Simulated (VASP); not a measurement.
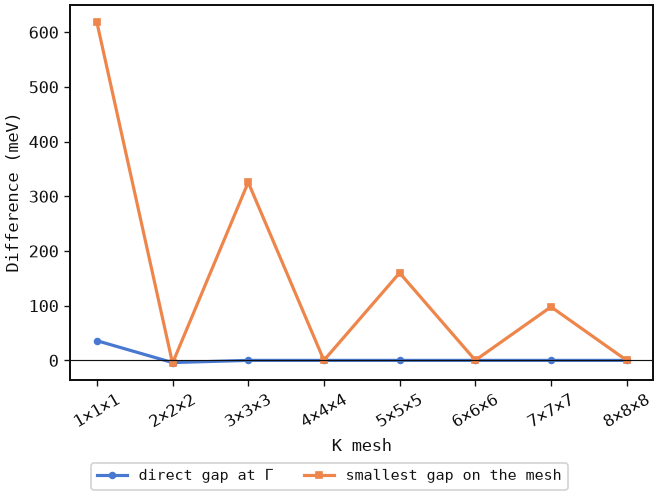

Gaps of Cu$_{2}$WS$_{4}$, space group P-42m, 7 atoms in the cell (a = 5.414 Å, c = 5.484 Å (tetragonal axes)) as the k mesh is raised, all else fixed. The plot shows differences from the last run, and for the smallest gap from the finest mesh that holds both band edges. Method: PBE, VASP PAW PBE potentials, release 64 (W_sv, Cu, S), no spin polarisation, no spin-orbit coupling, 520 eV cutoff, Gaussian smearing of 0.02 eV (VASP).

> Which k mesh is enough for 10 meV?

The direct gap at Γ starts +36 meV from the last run and stays within 10 meV of it from 2×2×2 on. The smallest gap needs the band edges (A and X) on the mesh. The meshes that have them give 1.443 eV (2×2×2), 1.448 eV (4×4×4), 1.448 eV (6×6×6) and 1.448 eV (8×8×8), the last being the best value; the others give 2.067 eV (1×1×1), 1.774 eV (3×3×3), 1.608 eV (5×5×5) and 1.546 eV (7×7×7).

```
k mesh  direct gap at Γ (eV)  smallest gap on the mesh (eV)
 1×1×1                 2.066                          2.067
 2×2×2                 2.026                          1.443
 3×3×3                 2.030                          1.774
 4×4×4                 2.030                          1.448
 5×5×5                 2.030                          1.608
 6×6×6                 2.030                          1.448
 7×7×7                 2.030                          1.546
 8×8×8                 2.030                          1.448
```

Spin-orbit coupling is left out, which matters for W. LDA, GGA and most meta-GGA functionals understate gaps. The cell comes from a database of computed structures, and whether it is the stable form of this composition wasn't checked.

Run times: 8 timed runs behind this (PBE single point; inputs of 7 atoms) took 21 s to 5.1 min of wall time each (median 2.6 min), on one MPI rank of Intel Xeon Platinum 8559C (Emerald Rapids). Launch command: `mpirun -np 1 vasp_std > vasp.out`. The hosts were shared with other jobs.
